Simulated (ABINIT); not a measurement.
**Single-point calculation, with input and output: Ti**

The run: single-point calculation of Ti (Fm-3m, 1 atom in the cell). Method and program: Kohn-Sham DFT of a periodic cell, LDA, PseudoDojo NC SR LDA v0.4.1 standard, no spin polarisation (ABINIT 10.8.3).

The structure derives from an entry of the Crystallography Open Database.

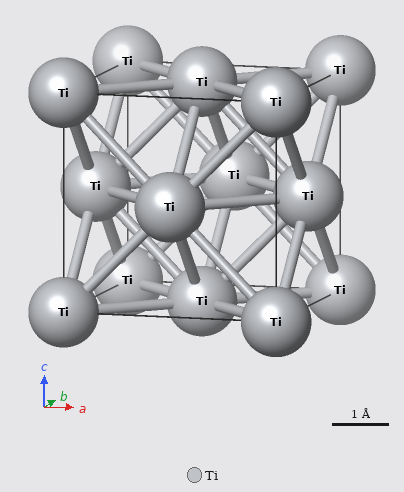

The input geometry (ball-and-stick view of the cell 4 times as large as that of the calculation, set on its symmetry axes, seen slightly off an axis). An atom can appear more than once, as a periodic image. Near neighbours in the periodic cell (some may lie outside the picture): Ti has 12 Ti at 2.83 Å.

Summary:

- outcome: converged
- space group (tolerance 0.01 Å): Fm-3m (225)
- electrons treated: 12
- free energy: −1614.8299 eV
- Fermi energy: 10.601 eV
- gap on the k-point mesh: none (metallic)
- pressure: −0.01 GPa
- largest force (length of the vector): under 0.001 eV/Å
- hardware: 4 threads of Arm Neoverse N1, 24 GiB of memory available, shared host
- wall time: 5.4 s (CPU time 21 s)
- peak memory: 0.28 GiB

The input:
```
# Pseudopotentials
pp_dirpath "./"
pseudos "Ti.upf"

# Structure
acell 2.8287941839 2.8287941839 2.8287941839 Angstrom
rprim
     0.0000000000     0.7071067812     0.7071067812
     0.7071067812     0.0000000000     0.7071067812
     0.7071067812     0.7071067812     0.0000000000
ntypat 1
znucl 22
natom 1
typat 1
xred
     0.0000000000     0.0000000000     0.0000000000
chkprim 0
chksymtnons 0
tolsym 1.0e-6

# Plane-wave basis
ecut 42.0

# k points
kptopt 1
ngkpt 8 8 8
nshiftk 1
shiftk 0.0 0.0 0.0

# Exchange and correlation
ixc 7

# Bands and occupations
nband 10
occopt 3
tsmear 0.00183747

# SCF cycle
nstep 100
tolvrs 1.0e-10

# Output
iomode 3
prtwf 0
prtden 0
prteig 0
prtebands 0
enunit 1
```

Launch command:
```bash
mpirun --bind-to none -np 4 abinit run.abi > log 2>&1
```

Output:
```
.Version 10.8.3 of ABINIT
 Symmetries : space group Fm -3 m (#225); Bravais cF (face-center cubic)
================================================================================
 Values of the parameters that define the memory need of the present run
     intxc =       0    ionmov =       0      iscf =       7    lmnmax =       6
     lnmax =       6     mgfft =      32  mpssoang =       3    mqgrid =    3001
     natom =       1  nloc_mem =       1    nspden =       1   nspinor =       1
    nsppol =       1      nsym =      48    n1xccc =    2501    ntypat =       1
    occopt =       3   xclevel =       1
       mpw =        1424          nfft =       32768          nkpt =          29
================================================================================
================================================================================

--------------------------------------------------------------------------------
------------- Echo of variables that govern the present computation ------------
--------------------------------------------------------------------------------
 -outvars: echo values of preprocessed input variables --------
            acell      5.3456462741E+00  5.3456462741E+00  5.3456462741E+00 Bohr
              amu      4.78800000E+01
          chkprim           0
      chksymtnons           0
             ecut      4.20000000E+01 Hartree
           enunit           1
              ixc           7
         kptrlatt        8    0    0      0    8    0      0    0    8
          kptrlen      4.27651702E+01
            natom           1
            nband          10
            ngfft          32      32      32
             nkpt          29
            nstep         100
             nsym          48
           ntypat           1
           occopt           3
           prtden           0
        prtebands           0
           prteig           0
            prtwf           0
            rprim      0.0000000000E+00  7.0710678120E-01  7.0710678120E-01
                       7.0710678120E-01  0.0000000000E+00  7.0710678120E-01
                       7.0710678120E-01  7.0710678120E-01  0.0000000000E+00
          spgroup         225
           tolsym      1.00000000E-06
           tolvrs      1.00000000E-10
           tsmear      1.83747000E-03 Hartree
            typat      1
            znucl       22.00000

================================================================================

 chkinp: Checking input parameters for consistency.

================================================================================
== DATASET  1 ==================================================================

--- !DatasetInfo
iteration_state: {dtset: 1, }
dimensions: {natom: 1, nkpt: 29, mband: 10, nsppol: 1, nspinor: 1, nspden: 1, mpw: 1424, }
cutoff_energies: {ecut:  42.0, pawecutdg:  -1.0, }
electrons: {nelect:   1.20000000E+01, charge:   0.00000000E+00, occopt:   3.00000000E+00, tsmear:   1.83747000E-03, }
meta: {optdriver: 0, ionmov: 0, optcell: 0, iscf: 7, paral_kgb: 0, }
...

 Exchange-correlation functional for the present dataset will be:
  LDA: Perdew-Wang 92 LSD fit to Ceperley-Alder data - ixc=7
  J.P.Perdew and Y.Wang, PRB 45, 13244 (1992)

 Real(R)+Recip(G) space primitive vectors, cartesian coordinates (Bohr,Bohr^-1):
 R(1)=  0.0000000  3.7799427  3.7799427  G(1)= -0.1322771  0.1322771  0.1322771
 R(2)=  3.7799427  0.0000000  3.7799427  G(2)=  0.1322771 -0.1322771  0.1322771
 R(3)=  3.7799427  3.7799427  0.0000000  G(3)=  0.1322771  0.1322771 -0.1322771
 Unit cell volume ucvol=  1.0801539E+02 bohr^3
 Angles (23,13,12)=  6.00000000E+01  6.00000000E+01  6.00000000E+01 degrees

 getcut: wavevector=  0.0000  0.0000  0.0000  ngfft=  32  32  32
         ecut(hartree)=     42.000   => boxcut(ratio)=   2.05192

--- Pseudopotential description ------------------------------------------------
- pspini: atom type   1  psp file is ./Ti.upf
12 -1012 2 -1 1568                            pspcod,pspxc,lmax,lloc,mmax
     nproj     2     2     2

   1.78123585E+02                                ecore*ucvol(ha*bohr**3)
--------------------------------------------------------------------------------

================================================================================

--- !BeginCycle
iteration_state: {dtset: 1, }
solver: {iscf: 7, nstep: 100, nline: 4, wfoptalg: 0, }
tolerances: {tolvrs: 1.00E-10, }
...

     iter   Etot(hartree)      deltaE(h)  residm     vres2
 ETOT  1  -59.299596492485    -5.930E+01 2.538E-01 4.823E+01
 ETOT  2  -59.333462187714    -3.387E-02 1.712E-01 4.465E+01
 ETOT  3  -59.343850751302    -1.039E-02 1.173E-02 1.847E-01
 ETOT  4  -59.343900096090    -4.934E-05 5.250E-03 1.080E-02
 ETOT  5  -59.343902597376    -2.501E-06 3.692E-04 1.156E-04
 ETOT  6  -59.343902626248    -2.887E-08 2.979E-04 8.764E-07
 ETOT  7  -59.343902626482    -2.336E-10 1.314E-04 9.481E-09
 ETOT  8  -59.343902626485    -3.837E-12 1.161E-04 2.245E-11

 At SCF step    8       vres2   =  2.25E-11 < tolvrs=  1.00E-10 =>converged.

 Cartesian components of stress tensor (hartree/bohr^3)
  sigma(1 1)=  2.45508059E-07  sigma(3 2)=  0.00000000E+00
  sigma(2 2)=  2.45508059E-07  sigma(3 1)=  0.00000000E+00
  sigma(3 3)=  2.45508059E-07  sigma(2 1)=  0.00000000E+00

--- !ResultsGS
iteration_state: {dtset: 1, }
comment   : Summary of ground state results
lattice_vectors:
- [  0.0000000,   3.7799427,   3.7799427, ]
- [  3.7799427,   0.0000000,   3.7799427, ]
- [  3.7799427,   3.7799427,   0.0000000, ]
lattice_lengths: [   5.34565,    5.34565,    5.34565, ]
lattice_angles: [ 60.000,  60.000,  60.000, ] # degrees, (23, 13, 12)
lattice_volume:   1.0801539E+02
convergence: {deltae: -3.837E-12, res2:  2.245E-11, residm:  1.161E-04, diffor: null, }
etotal    :  -5.93439026E+01
entropy   :   0.00000000E+00
fermie    :   3.89594416E-01
cartesian_stress_tensor: # hartree/bohr^3
- [  2.45508059E-07,   0.00000000E+00,   0.00000000E+00, ]
- [  0.00000000E+00,   2.45508059E-07,   0.00000000E+00, ]
- [  0.00000000E+00,   0.00000000E+00,   2.45508059E-07, ]
pressure_GPa:  -7.2231E-03
xred      :
- [  0.0000E+00,   0.0000E+00,   0.0000E+00, Ti]
cartesian_forces: # hartree/bohr
- [ -0.00000000E+00,  -0.00000000E+00,  -0.00000000E+00, ]
force_length_stats: {min:   0.00000000E+00, max:   0.00000000E+00, mean:   0.00000000E+00, }
...

 Integrated electronic density in atomic spheres:
 ------------------------------------------------
 Atom  Sphere_radius  Integrated_density
    1        2.00000          9.58154263
================================================================================

 ----iterations are completed or convergence reached----

 Mean square residual over all n,k,spin=   46.737E-08; max=  11.605E-05
 reduced coordinates (array xred) for    1 atoms
       0.000000000000      0.000000000000      0.000000000000
 rms dE/dt=  0.0000E+00; max dE/dt=  0.0000E+00; dE/dt below (all hartree)
    1       0.000000000000      0.000000000000      0.000000000000

 cartesian coordinates (angstrom) at end:
    1      0.00000000000000     0.00000000000000     0.00000000000000

 cartesian forces (hartree/bohr) at end:
    1     -0.00000000000000    -0.00000000000000    -0.00000000000000
 frms,max,avg= 0.0000000E+00 0.0000000E+00   0.000E+00  0.000E+00  0.000E+00 h/b

 cartesian forces (eV/Angstrom) at end:
    1     -0.00000000000000    -0.00000000000000    -0.00000000000000
 frms,max,avg= 0.0000000E+00 0.0000000E+00   0.000E+00  0.000E+00  0.000E+00 e/A
 length scales=  5.345646274132  5.345646274132  5.345646274132 bohr
              =  2.828794183900  2.828794183900  2.828794183900 angstroms
 Fermi (or HOMO) energy (eV) =  10.60140   Average Vxc (eV)= -12.29457
 Eigenvalues (   eV  ) for nkpt=  29  k points:
 kpt#   1, nband= 10, wtk=  0.00195, kpt=  0.0000  0.0000  0.0000 (reduced coord)
 -45.39282  -21.45461  -21.45461  -21.45461    4.40028   11.47502   11.47502   11.47502
  13.28428   13.28428
 prteigrs : prtvol=0 or 1, do not print more k-points.

--- !EnergyTerms
iteration_state     : {dtset: 1, }
comment             : Components of total free energy in Hartree
kinetic             :  2.36074294535764E+01
hartree             :  1.15670758954436E+01
xc                  : -8.65903085177380E+00
Ewald energy        : -4.36660146577046E+01
psp_core            :  1.64905739729583E+00
local_psp           : -4.41398921074517E+01
non_local_psp       :  2.97994815740480E-01
internal            : -5.93433800548739E+01
'-kT*entropy'       : -5.22571611497998E-04
total_energy        : -5.93439026264854E+01
total_energy_eV     : -1.61482985571318E+03
band_energy         : -6.82538501939418E+00
...

 Cartesian components of stress tensor (hartree/bohr^3)
  sigma(1 1)=  2.45508059E-07  sigma(3 2)=  0.00000000E+00
  sigma(2 2)=  2.45508059E-07  sigma(3 1)=  0.00000000E+00
  sigma(3 3)=  2.45508059E-07  sigma(2 1)=  0.00000000E+00

-Cartesian components of stress tensor (GPa)         [Pressure= -7.2231E-03 GPa]
- sigma(1 1)=  7.22309648E-03  sigma(3 2)=  0.00000000E+00
- sigma(2 2)=  7.22309648E-03  sigma(3 1)=  0.00000000E+00
- sigma(3 3)=  7.22309648E-03  sigma(2 1)=  0.00000000E+00

== END DATASET(S) ==============================================================
================================================================================

 -outvars: echo values of variables after computation  --------
            acell      5.3456462741E+00  5.3456462741E+00  5.3456462741E+00 Bohr
           etotal     -5.9343902626E+01
            fcart     -0.0000000000E+00 -0.0000000000E+00 -0.0000000000E+00
            rprim      0.0000000000E+00  7.0710678120E-01  7.0710678120E-01
                       7.0710678120E-01  0.0000000000E+00  7.0710678120E-01
                       7.0710678120E-01  7.0710678120E-01  0.0000000000E+00
           strten      2.4550805942E-07  2.4550805942E-07  2.4550805941E-07
                       0.0000000000E+00  0.0000000000E+00  0.0000000000E+00
 Calculation completed.
```
